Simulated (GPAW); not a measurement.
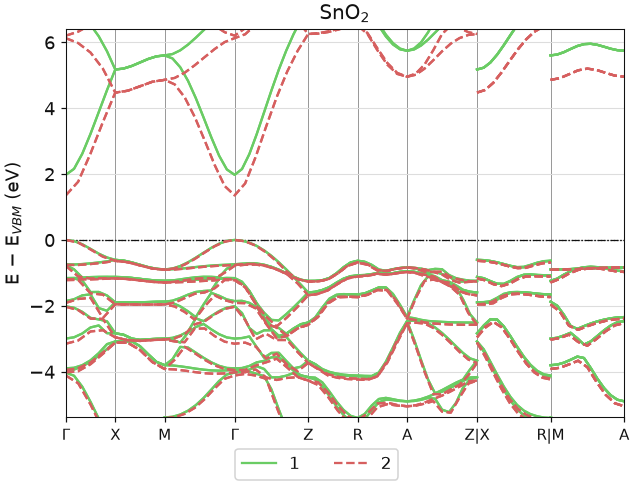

Band structures of rutile-type SnO$_{2}$, space group P4_2/mnm, 6 atoms in the cell (a = 4.738 Å, c = 3.187 Å (tetragonal axes)), by two methods on the same cell. Each is counted from its own valence-band top.

> Which curve is which? The methods: C09-vdW+SOC, mBEEF+SOC.

1 is mBEEF+SOC; 2 is C09-vdW+SOC. mBEEF+SOC gives a gap of 1.98 eV along the path and C09-vdW+SOC gives a gap of 1.35 eV along the path.

Settings. mBEEF+SOC: GPAW PAW data sets (gpaw-data 1.2.1), spin-orbit coupling, no magnetisation, 4×4×5 k mesh, 800 eV cutoff, Fermi-Dirac smearing of 0.05 eV (GPAW). C09-vdW+SOC: GPAW PAW data sets (gpaw-data 1.2.1), spin-orbit coupling, no magnetisation, 4×4×5 k mesh, 800 eV cutoff, Fermi-Dirac smearing of 0.05 eV (GPAW).

Bands are joined in order of energy. The k mesh is coarse. Spin-orbit coupling was added after a scalar SCF, so levels and gaps hold it while energy, forces, pressure and moments don't. This program's spin-orbit splittings come out too wide for heavy elements. The PAW data sets were made with another functional. LDA, GGA and most meta-GGA functionals understate gaps.

Wall time of the runs with 6 atoms in the input: C09-vdW band structure, 2.5 min on one thread of Arm Neoverse V2; mBEEF band structure, 8.5 min on one thread of Intel Xeon Platinum 8259CL (Skylake/Cascade Lake). This isn't a like-for-like benchmark. The hosts were shared with other jobs, which can slow a run.
